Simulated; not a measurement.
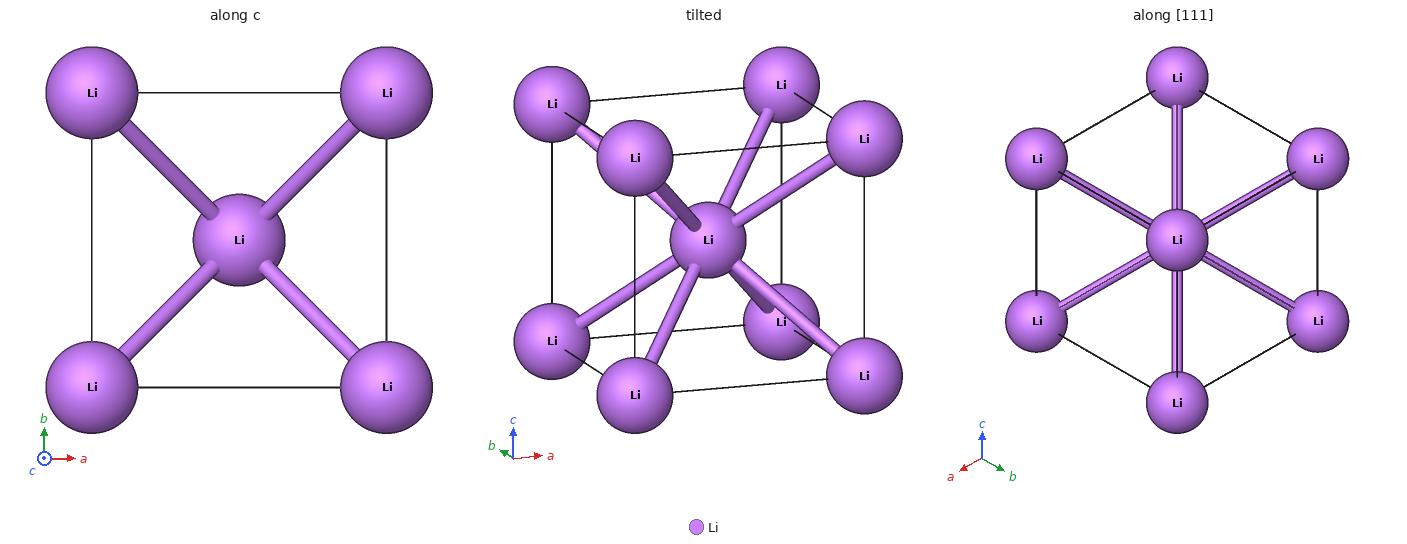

View along the c axis, slightly off an axis and along [111], drawn as a ball-and-stick model. The lines enclose the conventional unit cell; boundary atoms appear with their images. Cell: a = 3.500 Å, b = 3.500 Å, c = 3.500 Å, α = 90.00°, β = 90.00°, γ = 90.00°.

What can be read from this drawing?

The element is lithium. Space group: Im-3m (No. 229). Lattice: body-centred cubic. In terms of structure types, this is body-centred cubic (W type). The cell holds two atoms. Li is linked to eight Li in a cubic arrangement at about 3.0 Å. The bonds build a three-dimensional framework.

It derives from a measured structure from the Crystallography Open Database. Earlier steps of the study may have refined or changed the cell and positions. A calculation with the program used it as input.

Timing: the run behind this took 5.8 s of wall time on one thread (processor not recorded). The program was a development build.
